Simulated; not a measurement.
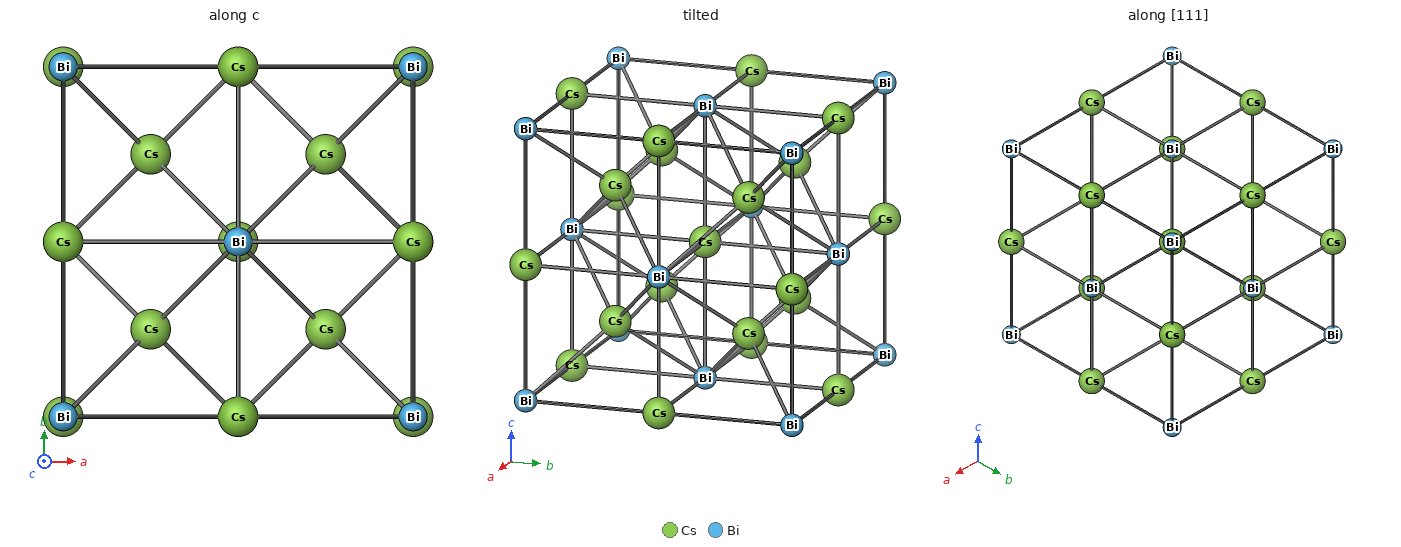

This ball-and-stick model is shown along the c axis, slightly off an axis and along [111]. Thin lines show the conventional unit cell, with boundary atoms drawn in all their periodic places.

The composition is Cs$_{3}$Bi.

Q: What is this structure type called?

A: D0₃ (BiF₃ or Fe₃Al type).

Q: What kind of network do the bonds form?

A: The bonds build a three-dimensional framework.

Provenance: a structure listed in the Materials Project. The structure drawn was relaxed with DFT PBE, scalar-relativistic, plane waves, PAW.

Time and hardware: the PBE cell relaxation behind this (4 atoms in its input) took 49 s of wall time on one thread of Arm Neoverse V1, with a peak memory of 0.51 GiB. The host was shared with other jobs. The program was a development build.
